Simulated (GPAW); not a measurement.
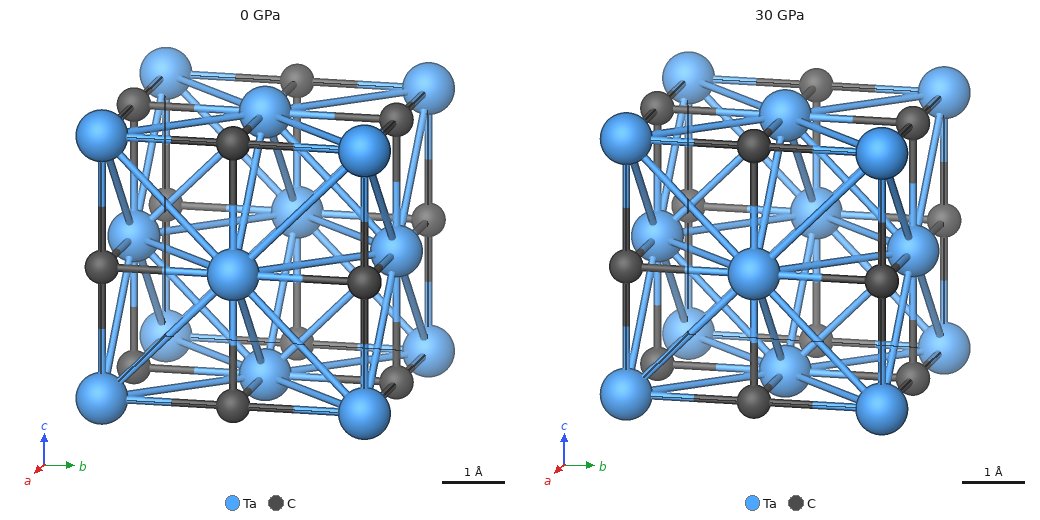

Ta₄C₃, space group Pm-3m (No. 221), relaxed (cell and atoms) under a series of hydrostatic pressures; the conventional cell is drawn at the lowest and the highest, to one scale (sticks follow a distance rule). The start was a structure listed in the Materials Project. It needn't be the stable form of this composition.

Alike in all runs: GPAW 26.7.0; functional PBEsol; potentials PAW data sets generated in the run's folder for this functional; cutoff 800 eV; k mesh 5 × 5 × 5 on the run's cell of 7 atoms; occupations fermi-dirac, width 0.05 eV; no spin polarisation; no spin-orbit coupling.

| pressure (GPa) | volume (Å³/atom) | a (Å) |
| --- | --- | --- |
| 0.2 | 12.199 | 4.404 |
| 2.0 | ? | ? |
| 5.0 | 12.020 | 4.382 |
| 9.9 | 11.847 | 4.361 |
| 19.8 | 11.535 | 4.322 |
| 30.2 | 11.248 | 4.286 |

Fit a third-order Birch-Murnaghan equation to the rows given and use it to fill in the volume that is left out.

The fit gives V0 = 12.21 Å³/atom, B0 = 311 GPa and B0′ = 4.1, which puts the volume at 2.0 GPa at 12.13 Å³/atom. The run gave volume 12.131 Å³/atom; a 4.395 Å.

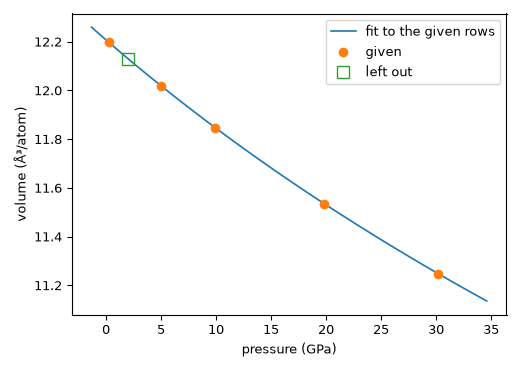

Volume against pressure, with the fit. The structure was kept in its own symmetry, so a change to another phase within this range wouldn't be seen.

Caveat: the grids may change between steps; spin-orbit coupling is left out, which matters for Ta, if less for volumes and forces than for levels.

Timing: 6 timed runs behind this (PBEsol cell relaxation; inputs of 7 atoms) needed 2.2 to 3 min of wall time each (median 2.8 min), on one thread of Arm Neoverse V2. The hosts were shared with other jobs.
